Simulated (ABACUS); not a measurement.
## Geometry relaxation, with input and output: MgO (part 2 of 2)

The same run, continued: MgO (Fm-3m, 2 atoms in the cell); Kohn-Sham DFT of a periodic cell, HCTH407, GBRV ultrasoft 1.5 PBE, no spin polarisation (ABACUS 3.10.1); cutoff 544.23 eV, 9×9×9 k-mesh, fermi-dirac of 0.05 eV. The structure derives from a Materials Project entry.

Geometry of the input (Å; fractional positions):
```
0.0000  2.0970  2.0970
2.0970  0.0000  2.0970
2.0970  2.0970  0.0000
Mg 0.0000  0.0000  0.0000
O  0.5000  0.5000  0.5000
```

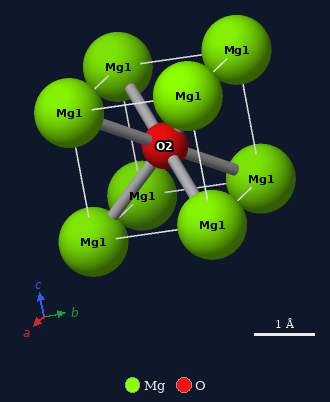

Figure 1. The geometry at step 1 of the log (ball-and-stick view of the cell of the calculation, seen slightly off an axis; atoms are numbered from 1 in the order of the input).

### The program's output, continued
```
----------------------------------------------------------

 PW ALGORITHM --------------- ION=   1  ELEC=   5--------------------------------

 Density error is 2.23590865692e-06
                          Error Threshold = 3.15879901179e-07
----------------------------------------------------------
     Energy           Rydberg                 eV
----------------------------------------------------------
 E_KohnSham     -158.6177915706      -2158.1057695363
 E_Harris       -158.6157150713      -2158.0775173139
 E_Fermi        0.7482497723         10.1804604306
----------------------------------------------------------

 PW ALGORITHM --------------- ION=   1  ELEC=   6--------------------------------

 Density error is 1.68038296759e-07
                          Error Threshold = 1.39744291057e-08
----------------------------------------------------------
     Energy           Rydberg                 eV
----------------------------------------------------------
 E_KohnSham     -158.6177978815      -2158.1058554002
 E_Harris       -158.6156458229      -2158.0765751411
 E_Fermi        0.7485936346         10.1851389166
----------------------------------------------------------

 PW ALGORITHM --------------- ION=   1  ELEC=   7--------------------------------

 Density error is 7.43988948652e-09
                          Error Threshold = 1.05023935474e-09
----------------------------------------------------------
     Energy           Rydberg                 eV
----------------------------------------------------------
 E_KohnSham     -158.6177986370      -2158.1058656795
 E_KS(sigma->0) -158.6177986370      -2158.1058656795
 E_Harris       -158.6184614811      -2158.1148841358
 E_band         -22.2756582417       -303.0758787876
 E_one_elec     -86.6676959453       -1179.1744973870
 E_Hartree      48.6152445334        661.4443353173
 E_xc           -25.3905815340       -345.4565843966
 E_Ewald        -95.1747656911       -1294.9191192132
 E_entropy(-TS) 0.0000000000         0.0000000000
 E_descf        0.0000000000         0.0000000000
 E_exx          0.0000000000         0.0000000000
 E_Fermi        0.7486897467         10.1864465892
----------------------------------------------------------

 charge density convergence is achieved
 final etot is -2158.1058657 eV
 EFERMI = 10.186446589 eV

 STATE ENERGY(eV) AND OCCUPATIONS    NSPIN == 1
[... levels at 9 further k points ...]

------------------------------------------------------------------------------------------
 TOTAL-FORCE (eV/Angstrom)
------------------------------------------------------------------------------------------
                       Mg1         0.0000000000         0.0000000000         0.0000000000
                        O1         0.0000000000         0.0000000000         0.0000000000
------------------------------------------------------------------------------------------

----------------------------------------------------------------
 TOTAL-STRESS (KBAR)
----------------------------------------------------------------
        98.7898598498         0.0000000000        -0.0000000000
        -0.0000000000        98.7898598498         0.0000000000
         0.0000000000        -0.0000000000        98.7898598498
----------------------------------------------------------------
 TOTAL-PRESSURE: 98.789860 KBAR

 Largest gradient in force is 0.000000 eV/A.
 Threshold is 0.005000 eV/A.

 Largest gradient in stress is 98.789860 kbar.
 Threshold is 1.000000 kbar.

 Relaxation is not converged yet!
CARTESIAN COORDINATES ( UNIT =       1.889726124600 Bohr ).
    atom                   x                   y                   z     mag                  vx                  vy                  vz
tauc_Mg1            0.0000000000        0.0000000000        0.0000000000  0.0000        0.0000000000        0.0000000000        0.0000000000
tauc_O1            2.1566179056        2.1566179056        2.1566179056  0.0000        0.0000000000        0.0000000000        0.0000000000

                          Volume (Bohr^3) = 135.377415
                             Volume (A^3) = 20.060839

 Lattice vectors: (Cartesian coordinate: in unit of a_0)
            +0.000000           +2.156618           +2.156618
            +2.156618           +0.000000           +2.156618
            +2.156618           +2.156618           +0.000000
 Reciprocal vectors: (Cartesian coordinate: in unit of 2 pi/a_0)
            -0.231844           +0.231844           +0.231844
            +0.231844           -0.231844           +0.231844
            +0.231844           +0.231844           -0.231844

 -------------------------------------------
 STEP OF RELAXATION : 2
 -------------------------------------------

[... set-up of the moved cell ...]

 PW ALGORITHM --------------- ION=   2  ELEC=   1--------------------------------
 Notice: Threshold on eigenvalues was too large.
 hsover_error=0.160000 > DRHO=0.000311
 Origin diag ethr = 0.010000
 New diag ethr = 0.000002

 Density error is 0.000136936952
                          Error Threshold = 0.000001940928
----------------------------------------------------------
     Energy           Rydberg                 eV
----------------------------------------------------------
 E_KohnSham     -158.6200671891      -2158.1367309149
 E_Harris       -158.7351841891      -2159.7029780507
 E_Fermi        0.6027095259         8.2002837910
----------------------------------------------------------

[... 4 further cycles ...]
 PW ALGORITHM --------------- ION=   2  ELEC=   6--------------------------------

 Density error is 0.000000000147
                          Error Threshold = 0.000000000071
----------------------------------------------------------
     Energy           Rydberg                 eV
----------------------------------------------------------
 E_KohnSham     -158.6200967944      -2158.1371337157
 E_KS(sigma->0) -158.6200967944      -2158.1371337157
 E_Harris       -158.6200487295      -2158.1364797582
 E_band         -23.4910620709       -319.6122962356
 E_one_elec     -90.7672453703       -1234.9517288007
 E_Hartree      50.0007673792        680.2953407294
 E_xc           -25.3098187712       -344.3577506354
 E_Ewald        -92.5438000321       -1259.1229950090
 E_entropy(-TS) -0.0000000000        -0.0000000000
 E_descf        0.0000000000         0.0000000000
 E_exx          0.0000000000         0.0000000000
 E_Fermi        0.5996467769         8.1586129527
----------------------------------------------------------

 charge density convergence is achieved
 final etot is -2158.13713371574 eV
 EFERMI = 8.15861295274 eV

 STATE ENERGY(eV) AND OCCUPATIONS    NSPIN == 1
[... levels at 9 further k points ...]

------------------------------------------------------------------------------------------
 TOTAL-FORCE (eV/Angstrom)
------------------------------------------------------------------------------------------
                       Mg1         0.0000000000         0.0000000000         0.0000000000
                        O1         0.0000000000         0.0000000000         0.0000000000
------------------------------------------------------------------------------------------

----------------------------------------------------------------
 TOTAL-STRESS (KBAR)
----------------------------------------------------------------
       -29.9171071727         0.0000000000        -0.0000000000
         0.0000000000       -29.9171071727         0.0000000000
         0.0000000000         0.0000000000       -29.9171071727
----------------------------------------------------------------
 TOTAL-PRESSURE: -29.917107 KBAR

 Largest gradient in force is 0.000000 eV/A.
 Threshold is 0.005000 eV/A.

 Largest gradient in stress is 29.917107 kbar.
 Threshold is 1.000000 kbar.

 Relaxation is not converged yet!
CARTESIAN COORDINATES ( UNIT =       1.889726124600 Bohr ).
    atom                   x                   y                   z     mag                  vx                  vy                  vz
tauc_Mg1            0.0000000000        0.0000000000        0.0000000000  0.0000        0.0000000000        0.0000000000        0.0000000000
tauc_O1            2.1411795107        2.1411795107        2.1411795107  0.0000        0.0000000000        0.0000000000        0.0000000000

                          Volume (Bohr^3) = 132.490834
                             Volume (A^3) = 19.633093

 Lattice vectors: (Cartesian coordinate: in unit of a_0)
            +0.000000           +2.141180           +2.141180
            +2.141180           +0.000000           +2.141180
            +2.141180           +2.141180           +0.000000
 Reciprocal vectors: (Cartesian coordinate: in unit of 2 pi/a_0)
            -0.233516           +0.233516           +0.233516
            +0.233516           -0.233516           +0.233516
            +0.233516           +0.233516           -0.233516

 -------------------------------------------
 STEP OF RELAXATION : 3
 -------------------------------------------

[... set-up of the moved cell ...]

 PW ALGORITHM --------------- ION=   3  ELEC=   1--------------------------------
 Notice: Threshold on eigenvalues was too large.
 hsover_error=0.160000 > DRHO=0.000230
 Origin diag ethr = 0.010000
 New diag ethr = 0.000001

 Density error is 0.000222258516
                          Error Threshold = 0.000001439003
----------------------------------------------------------
     Energy           Rydberg                 eV
----------------------------------------------------------
 E_KohnSham     -158.6203511442      -2158.1405943219
 E_Harris       -158.4751891636      -2156.1655642523
 E_Fermi        0.6329812222         8.6121513483
----------------------------------------------------------

[... 4 further cycles ...]
 PW ALGORITHM --------------- ION=   3  ELEC=   6--------------------------------

 Density error is 0.000000000235
                          Error Threshold = 0.000000000098
----------------------------------------------------------
     Energy           Rydberg                 eV
----------------------------------------------------------
 E_KohnSham     -158.6203969827      -2158.1412179867
 E_KS(sigma->0) -158.6203969827      -2158.1412179867
 E_Harris       -158.6204576961      -2158.1420440353
 E_band         -23.1867195669       -315.4715040382
 E_one_elec     -89.7256433566       -1220.7800063651
 E_Hartree      49.6462726737        675.4721928240
 E_xc           -25.3299642630       -344.6318441127
 E_Ewald        -93.2110620369       -1268.2015603329
 E_entropy(-TS) -0.0000000000        -0.0000000000
 E_descf        0.0000000000         0.0000000000
 E_exx          0.0000000000         0.0000000000
 E_Fermi        0.6369109883         8.6656185593
----------------------------------------------------------

 charge density convergence is achieved
 final etot is -2158.14121798673 eV
 EFERMI = 8.66561855926 eV

 STATE ENERGY(eV) AND OCCUPATIONS    NSPIN == 1
 1/9 kpoint (Cartesian) = 0.00000 0.00000 0.00000 (531 pws)
       1     -66.212435       0.002743
       2     -32.902522       0.002743
       3     -32.902522       0.002743
       4     -32.902522       0.002743
       5      -9.867174       0.002743
       6       7.131740       0.002743
       7       7.131740       0.002743
       8       7.131740       0.002743
       9      11.915249       0.000000
      10      23.210607       0.000000
      11      23.210607       0.000000
      12      23.210607       0.000000

 2/9 kpoint (Cartesian) = 0.02595 0.02595 0.02595 (534 pws)
       1     -66.211731       0.021948
       2     -32.909773       0.021948
       3     -32.903265       0.021948
       4     -32.903265       0.021948
       5      -9.750802       0.021948
       6       6.424202       0.021948
       7       7.059708       0.021948
       8       7.059708       0.021948
       9      12.626268       0.000000
      10      21.776181       0.000000
      11      23.476384       0.000000
      12      23.476384       0.000000

 3/9 kpoint (Cartesian) = 0.05189 0.05189 0.05189 (531 pws)
       1     -66.209946       0.021948
       2     -32.928092       0.021948
       3     -32.905127       0.021948
       4     -32.905127       0.021948
       5      -9.440440       0.021948
       6       5.054608       0.021948
       7       6.883632       0.021948
       8       6.883632       0.021948
       9      13.937457       0.000000
      10      20.167618       0.000000
      11      23.906209       0.000000
      12      23.906209       0.000000

 4/9 kpoint (Cartesian) = 0.07784 0.07784 0.07784 (528 pws)
       1     -66.207908       0.021948
       2     -32.948820       0.021948
       3     -32.907263       0.021948
       4     -32.907263       0.021948
       5      -9.054781       0.021948
       6       3.790422       0.021948
       7       6.693088       0.021948
       8       6.693088       0.021948
       9      14.896662       0.000000
      10      19.510505       0.000000
      11      23.806261       0.000000
      12      23.806261       0.000000

 5/9 kpoint (Cartesian) = 0.10378 0.10378 0.10378 (535 pws)
       1     -66.206579       0.021948
       2     -32.962257       0.021948
       3     -32.908664       0.021948
       4     -32.908664       0.021948
       5      -8.779525       0.021948
       6       3.037503       0.021948
       7       6.573718       0.021948
       8       6.573718       0.021948
       9      15.215003       0.000000
      10      19.576307       0.000000
      11      23.551094       0.000000
      12      23.551094       0.000000

 6/9 kpoint (Cartesian) = 0.00000 0.00000 0.05189 (532 pws)
       1     -66.211497       0.016461
       2     -32.909231       0.016461
       3     -32.904956       0.016461
       4     -32.904956       0.016461
       5      -9.713660       0.016461
       6       6.358184       0.016461
       7       6.965216       0.016461
       8       6.965216       0.016461
       9      12.855239       0.000000
      10      21.401063       0.000000
      11      23.560770       0.000000
      12      23.560770       0.000000

[... levels at 3 further k points ...]

------------------------------------------------------------------------------------------
 TOTAL-FORCE (eV/Angstrom)
------------------------------------------------------------------------------------------
                       Mg1         0.0000000000         0.0000000000         0.0000000000
                        O1         0.0000000000         0.0000000000         0.0000000000
------------------------------------------------------------------------------------------

----------------------------------------------------------------
 TOTAL-STRESS (KBAR)
----------------------------------------------------------------
        -0.2520407516         0.0000000000         0.0000000000
        -0.0000000000        -0.2520407516        -0.0000000000
         0.0000000000         0.0000000000        -0.2520407516
----------------------------------------------------------------
 TOTAL-PRESSURE: -0.252041 KBAR

 Largest gradient in force is 0.000000 eV/A.
 Threshold is 0.005000 eV/A.

 Largest gradient in stress is 0.252041 kbar.
 Threshold is 1.000000 kbar.

 Relaxation is converged!

 --------------------------------------------
 !FINAL_ETOT_IS -2158.1412179867343184 eV
 --------------------------------------------
```

### Trajectory as extended XYZ (Å, eV, eV/Å), 3 frames, from step=0 to step=2
```
2
Lattice="0.0000 2.0970 2.0970 2.0970 0.0000 2.0970 2.0970 2.0970 0.0000" Properties=species:S:1:pos:R:3:forces:R:3 step=0 energy=-2158.10587 pressure_GPa=9.88
Mg    0.0000    0.0000    0.0000    0.0000   0.0000   0.0000
O     2.0970    2.0970    2.0970    0.0000   0.0000   0.0000
2
Lattice="0.0000 2.1566 2.1566 2.1566 0.0000 2.1566 2.1566 2.1566 0.0000" Properties=species:S:1:pos:R:3:forces:R:3 step=1 energy=-2158.13713 pressure_GPa=-2.99
Mg    0.0000    0.0000    0.0000    0.0000   0.0000   0.0000
O     2.1566    2.1566    2.1566    0.0000   0.0000   0.0000
2
Lattice="0.0000 2.1412 2.1412 2.1412 0.0000 2.1412 2.1412 2.1412 0.0000" Properties=species:S:1:pos:R:3:forces:R:3 step=2 energy=-2158.14122 pressure_GPa=-0.03
Mg    0.0000    0.0000    0.0000    0.0000   0.0000   0.0000
O     2.1412    2.1412    2.1412    0.0000   0.0000   0.0000
```

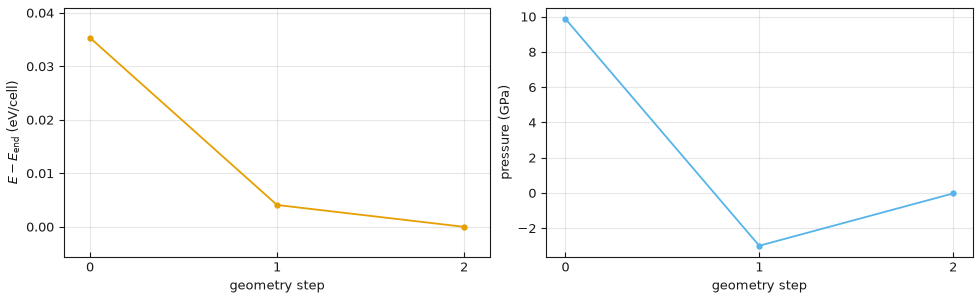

Figure 2. Progress of the relaxation, step by step (steps are counted from 0).

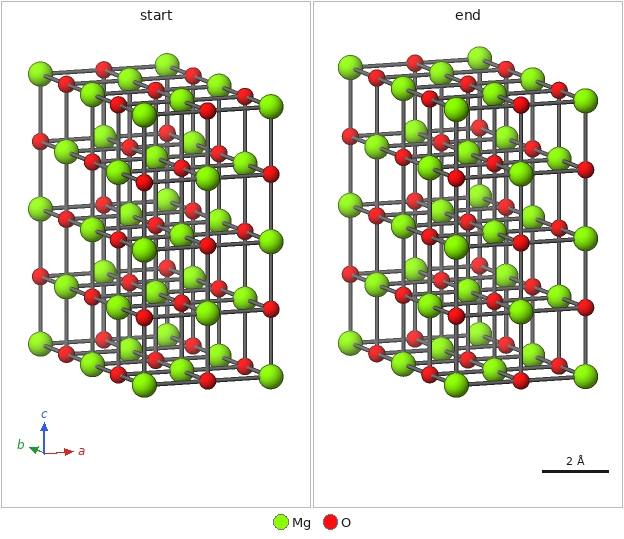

Figure 3. Before (left) and after (right) the relaxation, at one scale (ball-and-stick view of the cell 4 times as large as that of the calculation, set on its symmetry axes, repeated 1 × 2 × 2, seen slightly off an axis). The energy falls by 35.4 meV per cell of the calculation in 2 geometry steps. All forces vanish by symmetry, so only the cell relaxes. The pressure goes from 9.88 to −0.03 GPa. No atom moves by more than 0.005 Å relative to the cell. The volume changes by +6.5 %, with a = b = c 4.194 → 4.282 Å (+2.1 %). Among the contacts that change: Mg1–O2 2.097 → 2.141 Å. The space group stays Fm-3m (No. 225). (Atoms are counted from 1 in the order of the input.)

Launch command: `OMP_NUM_THREADS=1 mpirun -np 4 abacus > log`.
